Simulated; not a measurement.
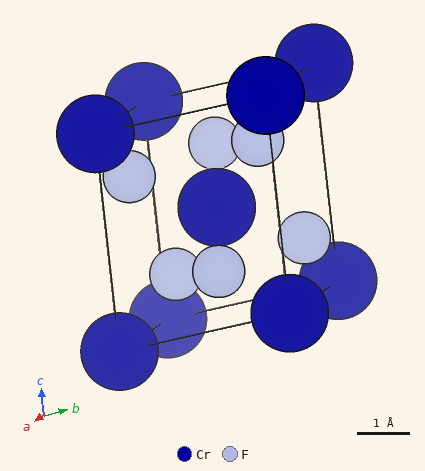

A spheres-only rendering, viewed slightly off an axis. The edges of the cell (the run's own, in a reduced setting) are marked.

```xyz
8
Lattice="-2.3301 -4.0359 0.0000 2.3301 -4.0359 0.0000 0.0000 -2.6906 4.3939" Properties=species:S:1:pos:R:3 pbc="T T T"
Cr    0.0000    0.0000    0.0000
Cr    0.0000   -5.3812    2.1969
F     0.7363   -4.0359    3.2954
F    -1.5332   -5.4162    3.2954
F     0.7969   -6.6915    3.2954
F    -0.7363   -6.7265    1.0985
F     1.5332   -5.3462    1.0985
F    -0.7969   -4.0709    1.0985
```

The numbers come from DFT, PAW plane waves, r2SCAN+U, using wavefunction cutoff 500 eV, k-points about 0.33 Å⁻¹ apart, Fermi-Dirac smearing of 0.1 eV, U_eff = 1.58 eV on Cr d, collinear spins. The state is antiferromagnetic.

**Predict the Bader charges.**

Cr +2.10 e; F -0.70 e. The transfer is large, as in an ionic solid.

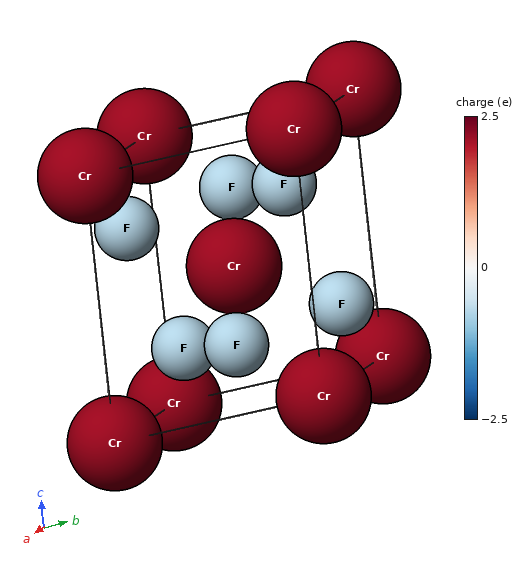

The atoms coloured by those charges.

The structure is a measured structure from the Crystallography Open Database, scaled to 99.8 % of the listed volume; no relaxation was done. A calculation with the program used it as input.

At this level of theory the cell isn't at rest (compressed, at 9 GPa), so its distances can differ from those at equilibrium, the more so the softer the solid, and its magnetic state may change on relaxation.

The run behind this (8 atoms in its input) needed 4 min (wall time) on one thread (processor not recorded). The program was a development build.
